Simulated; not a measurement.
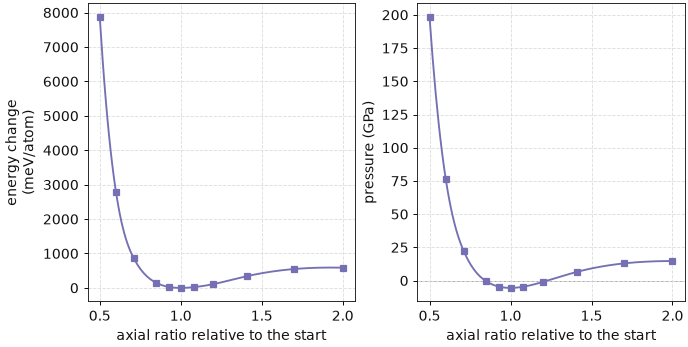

Plotted: energy change and pressure against relative axial ratio for NbRu, space group Pm-3m (No. 221).

Cell as given: a = 3.184 Å, b = 3.184 Å, c = 3.184 Å, α = 90.00°, β = 90.00°, γ = 90.00°; 2 atoms.

How it was computed, with an electronic-structure code: deformation of a crystal at fixed volume, lengths along the axis scaled against those across it, fractional coordinates fixed, by plane-wave density functional theory with PAW datasets, free energies less that of the undisturbed cell, pressure positive in compression; scalar-relativistic. Level: r2SCAN, no spin polarisation.

| setting | value |
| --- | --- |
| wave cutoff | 500 eV |
| k mesh | 16×16×16 |
| occupations | Gaussian |
| smearing width | 0.15 eV |
| k shift | (0, 0, 0) (mesh steps) |
| start | as given |
| path | trigonal |
| axis direction | (0.5774, 0.5774, 0.5774) (Cartesian unit vector) |

The numbers behind the figure:

| axial ratio relative to the start | energy change (meV/atom) | pressure (GPa) |
| --- | --- | --- |
| 0.50 | 7872 | 198 |
| 0.60 | 2791 | 76 |
| 0.71 | 861 | 22 |
| 0.85 | 145 | −1 |
| 0.93 | 25 | −5 |
| 1.00 | 0 | −5 |
| 1.08 | 22 | −5 |
| 1.20 | 109 | −1 |
| 1.41 | 342 | 7 |
| 1.70 | 549 | 13 |
| 2.00 | 587 | 15 |

Keep in mind: atoms far too close at some points of the scan; reference crystal is not relaxed.

Time and hardware: 11 of the runs behind this (r2SCAN single point; inputs of 2 atoms) took 5.1 to 19 s of wall time each (median 13 s), on one thread of Intel Xeon 6975P-C (Granite Rapids). Launch command: `dft run input.yaml --threads 1 --pin off --max-ram 2560MiB --backend cpu --events-out ev --progress --plain --runs-dir out`. The hosts were shared, and the program was a development build.
